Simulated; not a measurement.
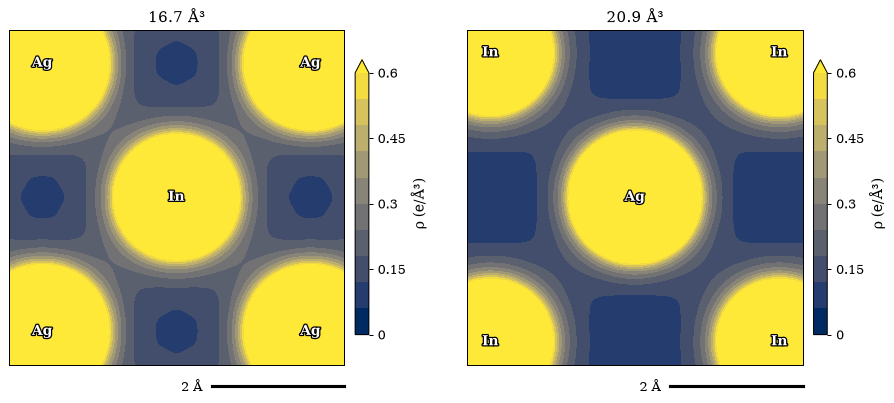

InAg3. The valence electron density of cells scaled evenly to different volumes (given per atom above each panel), on the (100) plane of each (indices in the axes of the cell below), at one length scale and on one colour scale.

Theory: DFT PBE, scalar-relativistic, plane waves, PAW.

In a PAW calculation such maps are meaningful between the atoms, not at the nuclei.

The largest cell:

```
In Ag
1.0
     4.37163    0.00000    0.00000
     0.00000    4.37163    0.00000
     0.00000    0.00000    4.37163
In Ag
1 3
Direct
  0.00000 0.00000 0.00000
  0.00000 0.50000 0.50000
  0.50000 0.00000 0.50000
  0.50000 0.50000 0.00000
```

| volume (Å³/atom) | In–Ag contact in the plane (Å) | ρ at its midpoint (e/Å³) | pressure (GPa) | 
| --- | --- | --- | --- |
| 16.71 | 2.870 | 0.239 | 14.7 | 
| 18.99 | 2.995 | ? | ? | 
| 20.89 | 3.091 | 0.165 | −5.8 | 

Q: Estimate the missing row, and compare with the calculation.

A: Over the known rows ln ρ falls by 1.68 per Å of In–Ag distance (the line through the two), which gives 0.194 e/Å³ at 2.995 Å; the calculation gives 0.193 e/Å³. For the pressure, a straight line in volume between the neighbouring rows gives 3.5 GPa; the calculation gives 0.0, lower because pressure rises ever faster on compression.

Cost: 3 timed runs behind this (PBE single point; inputs of 4 atoms) took 10 to 61 s of wall time each, on one thread (processor not recorded). Launch command: `dft run input.yaml --threads 1 --pin off --max-ram 2560MiB --backend cpu --events-out ev --progress --plain --runs-dir out`. The program was a development build.
